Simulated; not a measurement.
## Geometry relaxation of Al

- system: Al (P-1, 2 atoms in the cell)
- method: DFT r2SCAN, scalar-relativistic, plane waves, PAW, no spin polarisation

The structure derives from a Materials Project entry. It belongs to a series of runs on one base structure; here: a zone-boundary wave of random shape, sigma 0.4 A; relaxed back.

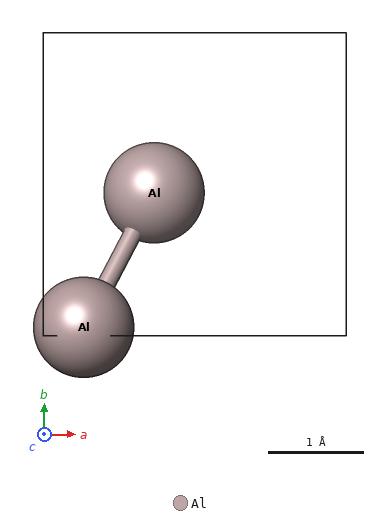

Figure 1. The structure as given in the input (ball-and-stick view of the cell of the calculation, along the c axis). Near neighbours in the crystal (not all of them lie inside the picture): Al has 1 Al at 1.75 Å.

## The input
```yaml
crystal:
  lattice:
    - [0.0, -3.1887371512, 0.0]
    - [-3.1887371512, 0.0, 0.0]
    - [0.0, 0.0, -3.1887371512]
  atoms:
    - { symbol: Al, position: [0.3661596796, 0.4720452978, 0.6382252411] }
    - { symbol: Al, position: [0.1338403204, 0.0279547022, -0.1382252411] }
basis:
  ecutwfc: 500
kpoints:
  mp_grid: { grid: [10, 10, 10] }
hamiltonian:
  xc: r2scan
scf:
  occupations: { method: gaussian, width: 0.15 }
output:
  forces: true
  stress: true
  eigenvalues: true
relax:
  adjacent_minimum: "off"
  f_tol: 0.01
  max_steps: 80
```

Command:
```bash
dft run input.yaml --threads 1 --pin off --max-ram 2560MiB --backend cpu --events-out ev --progress --plain --runs-dir out
```

## The program's output
```
Warning: output.stress: scf.convergence.dr2_threshold = 1e-7 eV (the SCF's general default) is looser than the 2e-10 eV advised for a printed stress (1e-10 eV for each atom of the cell: 2). What an SCF threshold leaves in a stress goes as its square root, and in the free energy as the threshold itself, and one threshold admits the most on a small cell: of the crystals measured, under no hybrid functional and no lock of the moments, on runs that ended without the residual-converged pass, on stresses that held no estimate of that error, the worst erred by over 100 MPa in a component at 1e-7 eV an atom and by under 5 at 1e-10. Every solve of this run answers to scf.convergence.dr2_threshold, and the tensor of one is reported: a single SCF on the reported geometry and on this run's grids (its basis.xc_grid and basis.ecutrho_ratio typed), with scf.convergence.dr2_threshold at 2e-10 eV or tighter, prints it and tightens no other solve. Else set scf.convergence.dr2_threshold to 2e-10 eV or tighter. The threshold is an SCF's pass mark: one that does not reach it within its budget of iterations ends unconverged, or closes short of it on a stop that the run arms, and scf.convergence.dr2_threshold's page says what that costs each kind of run
Engine: dft, x86_64-unknown-linux-gnu
Pseudopotentials: kind: paw
Pseudopotential: Al, paw, valence charge 3, recommended cutoff 500 eV (meta_gga), Al.paw
Functional definition: r2SCAN
  parameter k0 = 0.174
  parameter k1 = 0.065
  parameter a1 = 4.9479
  exchange = r2scan_x(k0 = k0, k1 = k1, a1 = a1)
  correlation = r2scan_c
Crystal: 2 atoms, lattice volume = 32.423 Å³
Basis set: ecut = 500 eV, 799 PW (Γ), exchange–correlation on 96×96×96 points (64 copies of the dense FFT grid, shifted against one another)
Bands: 7, of which v1, the nominal top of the filled ones, is band 3 counted from 1 (2 counted from 0)
Symmetry: 2 space group operations
Space group: P-1 (ITA 2), of the structure as read, at distance tolerance 3.2e-5 Å
k-points: 504 of 1000
Non-local potential: Al, projectors of the file, l = 0: 2, l = 1: 2, l = 2: 1
PAW form: soft (Blöchl's): semilocal exchange-correlation on the pseudo side does not see the compensation charge
PAW frozen core: Al, regenerated for the run's functional (the file was generated under x = pbe(κ = 0.804, μ = 0.2195149727645171), c = pbe(β = 0.06672455060314922))
PAW one-centre angular grid: Al, 302 points (default); XC on 160 Gauss nodes
Initial density: superposition of atomic densities (neutral atoms: chi_scale 0, normalization atom), corrected by the library's trained network
Initial wavefunctions: pseudopotential atomic-orbital guess
Functional: x = r2scan, c = r2scan; τ floored in thin density (d = 2e-4 eV/Å³)
SCF iter   1: F=—  HF=-1073.635240 eV  |F-HF|=—  |Δ(HF+E_count)|=         —  Δρ=5.35e-3  dr2=1.01e-2  dr2_τ=2.72e-2  ethr=1.77e-3  ⟨swp⟩=5.3  Hψ=32322  notcnv=0
preconditioner: auto → none  [metal: Δε(μ)=0.027 eV  Ē_g=9.481 eV  σ=0.150 eV  W_gap=0.10  n_scr=6 (ndim 8)  ℏωp=16.0 eV  f_vac=0.000  D(μ)=0.77/eV (n_scr^D=6)  sad-step TF]
SCF iter   2: F=—  HF=-1073.654050 eV  |F-HF|=—  |Δ(HF+E_count)|=   1.88e-2  Δρ=4.13e-3  dr2=5.57e-3  dr2_τ=3.41e-5  ethr=1.68e-4  ⟨swp⟩=2.0  Hψ=10780  notcnv=0  defer=42
SCF iter   3: F=—  HF=-1073.653550 eV  |F-HF|=—  |Δ(HF+E_count)|=   5.00e-4  Δρ=6.72e-4  dr2=1.33e-4  dr2_τ=3.78e-6  ethr=9.29e-5  ⟨swp⟩=2.1  Hψ=4741  notcnv=0  defer=42
SCF iter   4: F=—  HF=-1073.653637 eV  |F-HF|=—  |Δ(HF+E_count)|=   8.63e-5  Δρ=2.72e-4  dr2=1.56e-5  dr2_τ=4.50e-7  ethr=2.21e-6  ⟨swp⟩=2.2  Hψ=4981  notcnv=0  defer=42
iter 5 did not close the SCF: its close was put off for the readings that it lacked (scf_convergence_deferred on its scf_iter line)
SCF iter   5: F=-1073.653654 eV  HF=-1073.653653 eV  |F-HF|=2.54e-7  |Δ(HF+E_count)|=   1.67e-5  Δρ=7.54e-5  dr2=2.01e-6  dr2_τ=1.20e-8  ethr=2.60e-7  ⟨swp⟩=2.1  Hψ=4958  notcnv=0  defer=42
SCF iter   6: F=-1073.653654 eV  HF=-1073.653654 eV  |F-HF|=6.27e-8  |Δ(HF+E_count)|=   4.99e-7  Δρ=2.43e-5  dr2=1.82e-7  dr2_τ=7.20e-10  ethr=3.35e-8  ⟨swp⟩=3.4  Hψ=16463  notcnv=0
SCF 1 converged in 6 iterations: F = -1073.653654 eV  dr2 = 1.82e-7
  greatest PAW one-centre occupation: 0.567 electrons in one spin orbital (limit 2), on the Al atom at site 1 (counted from 0), in its partial waves of l = 0
relax step   1: F+E_penalty+E_count = -1073.65365391 eV  Δ(F+E_penalty+E_count) = +0.000e0 eV  max|allowed force component| = 1.039e1 eV/Å  Δτ_max = 0.0000 Å  (6 SCF iters, dr2 threshold 2.50e-6 eV, accepted)
Initial density: handed on by an earlier stage of this run
Initial wavefunctions: those handed on with the density
iter 1 solved again at ethr=7.98e-4 eV; its pass at ethr=3.10e-3 eV (dr2=4.79e-2 eV) is discarded
SCF iter   1: F=—  HF=-1078.089062 eV  |F-HF|=—  |Δ(HF+E_count)|=         —  Δρ=1.30e-2  dr2=4.76e-2  dr2_τ=5.68e-3  ethr=7.98e-4  ⟨swp⟩=1.0  Hψ=35506  notcnv=0  defer=46
preconditioner: auto → none  [metal: Δε(μ)=0.009 eV  Ē_g=9.510 eV  σ=0.150 eV  W_gap=0.03  n_scr=6 (ndim 8)  ℏωp=16.0 eV  f_vac=0.000  D(μ)=0.87/eV (n_scr^D=6)]
SCF iter   2: F=—  HF=-1078.096880 eV  |F-HF|=—  |Δ(HF+E_count)|=   7.82e-3  Δρ=6.20e-3  dr2=7.47e-3  dr2_τ=1.39e-4  ethr=7.93e-4  ⟨swp⟩=1.1  Hψ=3578  notcnv=0  defer=46
SCF iter   3: F=—  HF=-1078.102083 eV  |F-HF|=—  |Δ(HF+E_count)|=   5.20e-3  Δρ=1.20e-3  dr2=4.05e-4  dr2_τ=5.06e-6  ethr=1.24e-4  ⟨swp⟩=2.4  Hψ=5027  notcnv=0  defer=47
SCF iter   4: F=—  HF=-1078.102493 eV  |F-HF|=—  |Δ(HF+E_count)|=   4.11e-4  Δρ=2.32e-4  dr2=2.04e-5  dr2_τ=3.05e-8  ethr=6.75e-6  ⟨swp⟩=2.2  Hψ=4932  notcnv=0  defer=48
SCF iter   5: F=-1078.102540 eV  HF=-1078.102540 eV  |F-HF|=1.36e-7  |Δ(HF+E_count)|=   4.63e-5  Δρ=3.68e-5  dr2=5.94e-7  dr2_τ=3.13e-9  ethr=3.40e-7  ⟨swp⟩=7.4  Hψ=21272  notcnv=0
SCF 2 converged in 5 iterations: F = -1078.102540 eV  dr2 = 5.94e-7
  greatest PAW one-centre occupation: 0.503 electrons in one spin orbital (limit 2), on the Al atom at site 1 (counted from 0), in its partial waves of l = 0
relax step   2: F+E_penalty+E_count = -1078.10253983 eV  Δ(F+E_penalty+E_count) = -4.449e0 eV  max|allowed force component| = 5.265e0 eV/Å  Δτ_max = 0.1978 Å  (5 SCF iters, dr2 threshold 1.00e-4 eV, accepted)
iter 1 solved again at ethr=1.42e-3 eV; its pass at ethr=3.10e-3 eV (dr2=8.51e-2 eV) is discarded
SCF iter   1: F=—  HF=-1080.044754 eV  |F-HF|=—  |Δ(HF+E_count)|=         —  Δρ=1.35e-2  dr2=8.47e-2  dr2_τ=5.31e-3  ethr=1.42e-3  ⟨swp⟩=1.0  Hψ=34600  notcnv=0  defer=18
preconditioner: auto → none  [metal: Δε(μ)=0.025 eV  Ē_g=9.525 eV  σ=0.150 eV  W_gap=0.10  n_scr=6 (ndim 8)  ℏωp=16.0 eV  f_vac=0.000  D(μ)=1.07/eV (n_scr^D=6)]
SCF iter   2: F=—  HF=-1080.033239 eV  |F-HF|=—  |Δ(HF+E_count)|=   1.15e-2  Δρ=4.95e-3  dr2=6.28e-3  dr2_τ=5.62e-5  ethr=1.41e-3  ⟨swp⟩=2.3  Hψ=4716  notcnv=0  defer=18
SCF iter   3: F=—  HF=-1080.033844 eV  |F-HF|=—  |Δ(HF+E_count)|=   6.06e-4  Δρ=1.28e-3  dr2=3.10e-4  dr2_τ=4.74e-6  ethr=1.05e-4  ⟨swp⟩=1.5  Hψ=4028  notcnv=0  defer=46
SCF iter   4: F=—  HF=-1080.034069 eV  |F-HF|=—  |Δ(HF+E_count)|=   2.25e-4  Δρ=6.91e-5  dr2=1.34e-6  dr2_τ=1.63e-8  ethr=5.17e-6  ⟨swp⟩=2.0  Hψ=4964  notcnv=0  defer=57
SCF iter   5: F=-1080.034070 eV  HF=-1080.034070 eV  |F-HF|=3.94e-8  |Δ(HF+E_count)|=   4.02e-7  Δρ=1.78e-5  dr2=6.87e-8  dr2_τ=8.17e-10  ethr=2.23e-8  ⟨swp⟩=4.8  Hψ=17188  notcnv=0
SCF 3 converged in 5 iterations: F = -1080.034070 eV  dr2 = 6.87e-8
  greatest PAW one-centre occupation: 0.462 electrons in one spin orbital (limit 2), on the Al atom at site 1 (counted from 0), in its partial waves of l = 0
relax step   3: F+E_penalty+E_count = -1080.03406987 eV  Δ(F+E_penalty+E_count) = -1.932e0 eV  max|allowed force component| = 1.903e0 eV/Å  Δτ_max = 0.1964 Å  (5 SCF iters, dr2 threshold 1.00e-4 eV, accepted)
iter 1 solved again at ethr=1.19e-3 eV; its pass at ethr=3.10e-3 eV (dr2=7.15e-2 eV) is discarded
SCF iter   1: F=—  HF=-1080.593627 eV  |F-HF|=—  |Δ(HF+E_count)|=         —  Δρ=1.14e-2  dr2=7.14e-2  dr2_τ=4.04e-3  ethr=1.19e-3  ⟨swp⟩=1.0  Hψ=34247  notcnv=0  defer=14
preconditioner: auto → none  [metal: Δε(μ)=0.009 eV  Ē_g=9.556 eV  σ=0.150 eV  W_gap=0.03  n_scr=6 (ndim 8)  ℏωp=16.0 eV  f_vac=0.000  D(μ)=1.36/eV (n_scr^D=6)]
SCF iter   2: F=—  HF=-1080.583608 eV  |F-HF|=—  |Δ(HF+E_count)|=   1.00e-2  Δρ=4.16e-3  dr2=5.21e-3  dr2_τ=2.64e-5  ethr=1.19e-3  ⟨swp⟩=2.3  Hψ=4657  notcnv=0  defer=14
SCF iter   3: F=—  HF=-1080.582951 eV  |F-HF|=—  |Δ(HF+E_count)|=   6.57e-4  Δρ=1.09e-3  dr2=2.63e-4  dr2_τ=2.01e-6  ethr=8.69e-5  ⟨swp⟩=1.2  Hψ=3559  notcnv=0  defer=26
SCF iter   4: F=—  HF=-1080.583067 eV  |F-HF|=—  |Δ(HF+E_count)|=   1.16e-4  Δρ=9.62e-5  dr2=2.59e-6  dr2_τ=1.46e-8  ethr=4.38e-6  ⟨swp⟩=1.4  Hψ=3910  notcnv=0  defer=30
SCF iter   5: F=-1080.583068 eV  HF=-1080.583068 eV  |F-HF|=3.96e-8  |Δ(HF+E_count)|=   3.77e-7  Δρ=2.39e-5  dr2=1.35e-7  dr2_τ=1.09e-9  ethr=4.32e-8  ⟨swp⟩=5.3  Hψ=17292  notcnv=0
SCF 4 converged in 5 iterations: F = -1080.583068 eV  dr2 = 1.35e-7
  greatest PAW one-centre occupation: 0.450 electrons in one spin orbital (limit 2), on the Al atom at site 1 (counted from 0), in its partial waves of l = 0
relax step   4: F+E_penalty+E_count = -1080.58306784 eV  Δ(F+E_penalty+E_count) = -5.490e-1 eV  max|allowed force component| = 1.659e-1 eV/Å  Δτ_max = 0.2000 Å  (5 SCF iters, dr2 threshold 1.00e-4 eV, accepted)
SCF iter   1: F=—  HF=-1080.590499 eV  |F-HF|=—  |Δ(HF+E_count)|=         —  Δρ=1.55e-3  dr2=1.34e-3  dr2_τ=7.74e-5  ethr=2.35e-4  ⟨swp⟩=3.1  Hψ=18332  notcnv=0  defer=73
preconditioner: auto → none  [metal: Δε(μ)=0.048 eV  Ē_g=9.554 eV  σ=0.150 eV  W_gap=0.18  n_scr=6 (ndim 8)  ℏωp=16.0 eV  f_vac=0.000  D(μ)=1.38/eV (n_scr^D=6)]
SCF iter   2: F=—  HF=-1080.590286 eV  |F-HF|=—  |Δ(HF+E_count)|=   2.12e-4  Δρ=5.71e-4  dr2=1.02e-4  dr2_τ=5.20e-7  ethr=2.24e-5  ⟨swp⟩=1.0  Hψ=7560  notcnv=0  defer=74
SCF iter   3: F=—  HF=-1080.590270 eV  |F-HF|=—  |Δ(HF+E_count)|=   1.60e-5  Δρ=1.51e-4  dr2=5.25e-6  dr2_τ=4.02e-8  ethr=1.69e-6  ⟨swp⟩=1.1  Hψ=3493  notcnv=0  defer=74
SCF iter   4: F=-1080.590272 eV  HF=-1080.590272 eV  |F-HF|=2.76e-9  |Δ(HF+E_count)|=   1.65e-6  Δρ=1.38e-5  dr2=5.52e-8  dr2_τ=2.90e-10  ethr=2.87e-8  ⟨swp⟩=6.3  Hψ=19714  notcnv=0
SCF 5 converged in 4 iterations: F = -1080.590272 eV  dr2 = 5.52e-8
relax step   5: F+E_penalty+E_count = -1080.59027193 eV  Δ(F+E_penalty+E_count) = -7.204e-3 eV  max|allowed force component| = 1.672e-3 eV/Å  Δτ_max = 0.0281 Å  (4 SCF iters, dr2 threshold 1.72e-6 eV, accepted)
iter 1 solved again at ethr=9.20e-10 eV; its pass at ethr=3.10e-3 eV (dr2=5.52e-8 eV) is discarded
SCF iter   1: F=—  HF=-1080.590272 eV  |F-HF|=—  |Δ(HF+E_count)|=         —  Δρ=1.38e-5  dr2=5.52e-8  dr2_τ=2.90e-10  ethr=9.20e-10  ⟨swp⟩=1.0  Hψ=19176  notcnv=0
preconditioner: auto → none  [metal: Δε(μ)=0.057 eV  Ē_g=9.554 eV  σ=0.150 eV  W_gap=0.21  n_scr=6 (ndim 8)  ℏωp=16.0 eV  f_vac=0.000  D(μ)=1.38/eV (n_scr^D=6)]
SCF iter   2: F=-1080.590272 eV  HF=-1080.590272 eV  |F-HF|=2.41e-9  |Δ(HF+E_count)|=  2.48e-10  Δρ=6.72e-6  dr2=1.04e-8  dr2_τ=6.09e-11  ethr=9.20e-10  ⟨swp⟩=3.1  Hψ=8220  notcnv=0
SCF 6 converged in 2 iterations: F = -1080.590272 eV  dr2 = 1.04e-8
relax step   6: F+E_penalty+E_count = -1080.59027193 eV  Δ(F+E_penalty+E_count) = -5.409e-9 eV  max|allowed force component| = 1.654e-3 eV/Å  Δτ_max = 0.0000 Å  (2 SCF iters, accepted)
iter 1 solved again at ethr=1.73e-10 eV; its pass at ethr=3.10e-3 eV (dr2=1.04e-8 eV) is discarded
SCF iter   1: F=—  HF=-1080.590272 eV  |F-HF|=—  |Δ(HF+E_count)|=         —  Δρ=6.72e-6  dr2=1.04e-8  dr2_τ=6.09e-11  ethr=1.73e-10  ⟨swp⟩=1.0  Hψ=28699  notcnv=0
SCF iter   2: F=-1080.590272 eV  HF=-1080.590272 eV  |F-HF|=8.71e-10  |Δ(HF+E_count)|=   1.76e-9  Δρ=3.42e-6  dr2=2.62e-9  dr2_τ=1.53e-11  ethr=1.73e-10  ⟨swp⟩=3.0  Hψ=7997  notcnv=0
SCF 7 converged in 2 iterations: F = -1080.590272 eV  dr2 = 2.62e-9
```

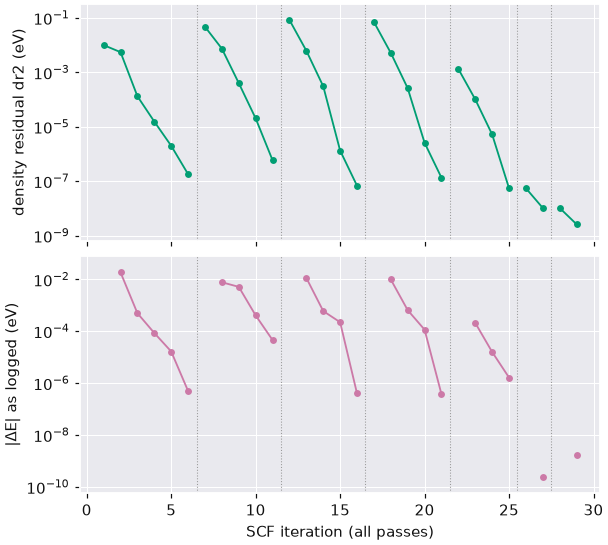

Figure 2. Convergence of the self-consistent field: density residual dr2 and size of the energy change against the SCF iteration. Dotted lines part the SCF passes that the log prints in full.

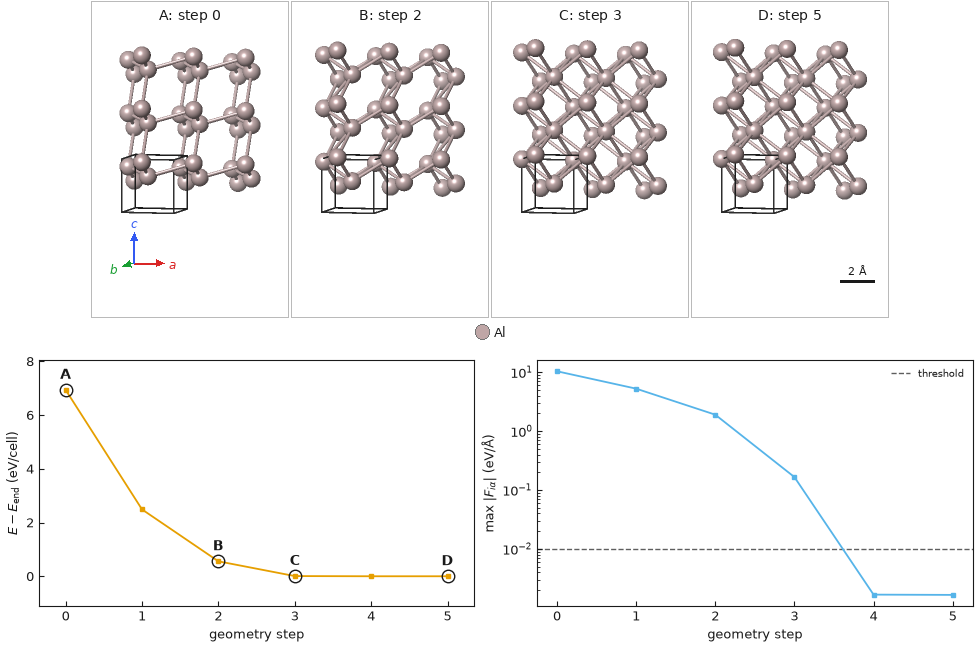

Figure 3. Frames of the relaxation (ball-and-stick view of the cell of the calculation, repeated 3 × 2 × 3, seen at an oblique angle) above the curves, on which the letters mark them (the first geometry is step 0 here and step 1 in the log).

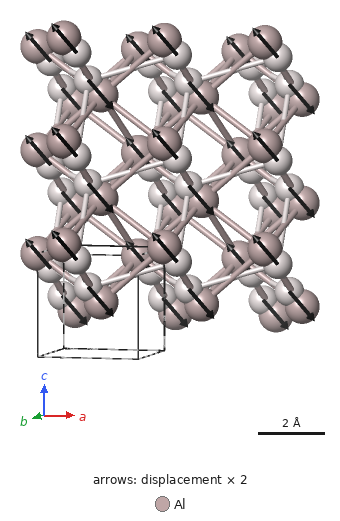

Figure 4. Start (faint) and end (solid) with the displacements as black arrows, magnified 2 times (ball-and-stick view of the cell of the calculation, repeated 3 × 2 × 3, seen at an oblique angle). The largest moves, 0.62 Å, are those of Al1 and Al2. The lattice vectors keep their values. Among the contacts that change: Al1–Al2 3.907 → 2.762 Å. New near contacts form: Al1–Al2 (3.76 → 2.76 Å), Al1–Al2 (3.91 → 2.76 Å). Among the angles that change: Al2–Al1–Al2 113.9° → 70.5°, Al2–Al1–Al2 129.7° → 109.5°, Al2–Al1–Al2 128.1° → 109.5°. The space group (tolerance 0.01 Å) goes from P-1 (No. 2) to Im-3m (No. 229). Over 5 geometry steps the energy falls by 6.937 eV per cell of the calculation. Largest force component: 10 eV/Å at the start, 0.0017 eV/Å at the end. (Atoms are counted from 1 in the order of the input.)

```
SCF converged after 2 iterations
Free energy (F): -1080.590272 eV
Harris-Foulkes:  -1080.590272 eV  (|F-HF|=8.71e-10)
Internal energy: -1080.574773 eV  (E = F + TS)
E sigma→0 (E₀):  -1080.582523 eV
Entropy (-TS):   -0.015499 eV (-7.749 meV/atom)
Fermi energy:    8.201620 eV
--- Per-component energies (eV) ---
  E_band       = 20.528341
  E_kinetic    = 46.342477
  E_local      = 21.198640  (includes V_loc(G=0)·N_el)
  E_nonlocal   = 19.458776
  E_hartree    = 0.164746
  E_xc         = -73.544928
  E_vxc        = -62.504686  (∫ρ·V_xc dr)
  E_paw        = -946.168367  (= ΣΔE_a)
  E_vpaw       = -6.783368  (= ΣTr[D̂ρ^β])
  E_aug_tail   = -0.000001  (compensation charges beyond the density's cutoff)
  E_vtau       = 2.487011  (kinetic-family band-sum trace: ∫τ·v_τ [+ j·A + Jᵃ·Aᵃ] dr)
  E_ewald      = -147.905900
  E_core_change = -0.120216  (= ΣΔE_core)
  E_smearing   = -0.015499  (= −TS)
  E_closure    = -0.000000  (closes the sum)
  Σ components = -1080.590272   (vs F -1080.590272, Δ=0.00e0)
--- Forces (eV/Å), atoms counted from 1 ---
  atom   1  Al    -0.00086658    -0.00165633     0.00100256
  atom   2  Al     0.00086658     0.00165633    -0.00100256
  max |Σ_I F_I| component: 0.00e0 eV/Å
--- Stress (GPa, compression-positive) ---
        0.068721       0.000000       0.000003
        0.000000       0.068713       0.000003
        0.000003       0.000003       0.068718
  P = ⅓ Tr σ = 0.0687 GPa (0.687 kbar)
--- Band table (eV; the first three rows and the last of 504) ---
  k-point 0: bands = ["-3.8132", "10.2090", "10.2090", "10.2090", "11.1105", "11.1105", "14.8786"]
  k-point 1: bands = ["-3.6585", "8.1257", "10.3443", "10.3443", "11.2665", "12.7986", "15.6647"]
  k-point 2: bands = ["-3.1955", "5.7497", "10.7503", "10.7503", "11.7345", "13.9337", "18.0635"]
  k-point 503: bands = ["6.9900", "6.9904", "6.9910", "6.9918", "6.9924", "6.9928", "9.0702"]
--- Relaxed structure (6 steps of the walk, 6 accepted, 0 SCFs on fresh bases) ---
  F+E_penalty+E_count = -1080.59027193 eV   max|allowed force component| = 1.654e-3 eV/Å
  atoms:
    - { symbol: Al, position: [0.4999414448750831, 0.4999693264275344, 0.5000355803096812] }
    - { symbol: Al, position: [5.855512491700595e-5, 3.0673572465693816e-5, -3.5580309681242165e-5] }
```

## Trajectory as extended XYZ (Å, eV, eV/Å), 6 frames, from step=1 to step=6
```
2
Lattice="0.0000 -3.1887 0.0000 -3.1887 0.0000 0.0000 0.0000 0.0000 -3.1887" Properties=species:S:1:pos:R:3:forces:R:3 step=1 energy=-1073.65365
Al   -1.5052   -1.1676   -2.0351   -8.4664 -10.3943  10.0598
Al   -0.0891   -0.4268    0.4408    8.4664  10.3943 -10.0598
2
Lattice="0.0000 -3.1887 0.0000 -3.1887 0.0000 0.0000 0.0000 0.0000 -3.1887" Properties=species:S:1:pos:R:3:forces:R:3 step=2 energy=-1078.10254
Al   -1.5210   -1.3077   -1.8963   -2.8344  -5.2646   5.2041
Al   -0.0734   -0.2867    0.3020    2.8344   5.2646  -5.2041
2
Lattice="0.0000 -3.1887 0.0000 -3.1887 0.0000 0.0000 0.0000 0.0000 -3.1887" Properties=species:S:1:pos:R:3:forces:R:3 step=3 energy=-1080.03407
Al   -1.5377   -1.4425   -1.7544   -0.8839  -1.8545   1.9027
Al   -0.0566   -0.1519    0.1601    0.8839   1.8545  -1.9027
2
Lattice="0.0000 -3.1887 0.0000 -3.1887 0.0000 0.0000 0.0000 0.0000 -3.1887" Properties=species:S:1:pos:R:3:forces:R:3 step=4 energy=-1080.58307
Al   -1.5827   -1.5762   -1.6127   -0.1058  -0.1639   0.1659
Al   -0.0117   -0.0181    0.0183    0.1058   0.1639  -0.1659
2
Lattice="0.0000 -3.1887 0.0000 -3.1887 0.0000 0.0000 0.0000 0.0000 -3.1887" Properties=species:S:1:pos:R:3:forces:R:3 step=5 energy=-1080.59027
Al   -1.5943   -1.5942   -1.5945   -0.0009  -0.0017   0.0010
Al   -0.0001   -0.0002    0.0001    0.0009   0.0017  -0.0010
2
Lattice="0.0000 -3.1887 0.0000 -3.1887 0.0000 0.0000 0.0000 0.0000 -3.1887" Properties=species:S:1:pos:R:3:forces:R:3 step=6 energy=-1080.59027
Al   -1.5943   -1.5942   -1.5945   -0.0009  -0.0017   0.0010
Al   -0.0001   -0.0002    0.0001    0.0009   0.0017  -0.0010
```

## Key numbers

```csv
quantity,value
outcome,converged
space group (tolerance 0.01 Å),P-1 (2) → Im-3m (229)
electrons treated,6
free energy,−1080.5903 eV
Fermi energy,8.202 eV
gap on the k-point mesh,none (metallic)
pressure,0.07 GPa
final volume,32.42 Å³
largest force (length of the vector) at the end,0.002 eV/Å
final cell,"a = 3.189 Å, b = 3.189 Å, c = 3.189 Å, α = 90.00°, β = 90.00°, γ = 90.00°"
hardware,"1 thread of Oxide Virtual Turin-like (Zen 5), 32 GiB of memory available, shared host"
wall time,57 s
peak memory,0.56 GiB
```

Warnings of the run: the SCF threshold is looser than advised for the printed stress.
